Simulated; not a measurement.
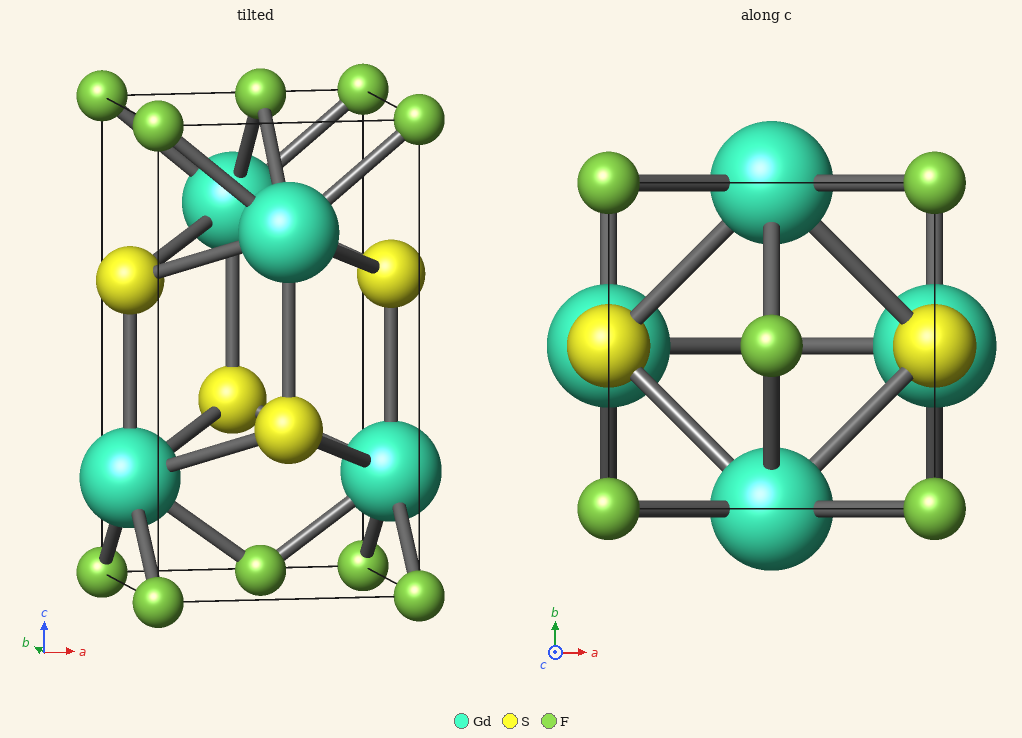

Drawn in the ball-and-stick manner and seen slightly off an axis and along the c axis. The conventional unit cell is outlined; an atom on or near a face, edge or corner is repeated at each equivalent position. Cell: a = 3.85 Å, b = 3.85 Å, c = 6.92 Å, α = 90.00°, β = 90.00°, γ = 90.00°.

Provenance: a structure as deposited in the Crystallography Open Database. The cell was then strained or its atoms displaced on purpose. It was run through an electronic-structure code as a DFT input.

What is this?

Answer. The structure is one of GdSF. The lattice is primitive orthorhombic and the space group Pmm2 (No. 25). The cell holds 6 atoms (2 Gd, 2 S, 2 F), Z = 2. Each Gd has five S and four F (about 2.9 Å to S, 2.4 to 2.6 Å to F). The neighbours of S are five Gd at about 2.9 Å. The F atoms are each bonded to four Gd in a distorted tetrahedral arrangement at about 2.4 to 2.6 Å. The bonds build a three-dimensional framework.

Computational set-up: unnamed code, DFT PBE, scalar-relativistic, plane waves, PAW, an energy cutoff of 420 eV, an 8×8×4 mesh of k-points, Gaussian smearing of 0.05 eV, collinear spins.

Which atoms carry magnetic moments in this run, and how do they order?

Answer. The state reached is ferromagnetic. Sizes: Gd 6.8 to 6.9 μB; net moment 14.0 μB in the run's cell of 6 atoms.

Predict the gap.

Answer. A semiconductor at this level, with a gap of 1.02 eV on the k-mesh.

Is the structure in equilibrium?

Answer. No. The largest force is 0.99 eV/Å, on F. The pressure is 0.6 GPa. The stress isn't hydrostatic: its largest component is 1.3 GPa in size.

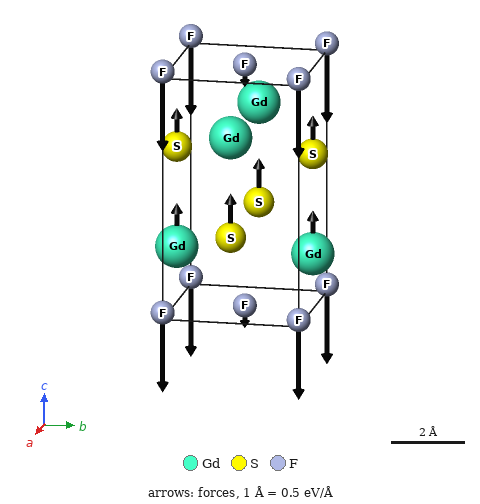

The forces as arrows. The run's cell of 6 atoms is drawn, so axes and origin can differ from the first picture.

Time and hardware: the PBE single point behind this (6 atoms in its input) took 40 s of wall time on 4 threads of Arm Neoverse V2, with a peak memory of 0.74 GiB. The command was `dft run input.yaml --threads 4 --pin off --max-ram 8192MiB --backend cpu --events-out ev --progress --plain --runs-dir out`. The host was shared, so the time is rough. The program was a development build.
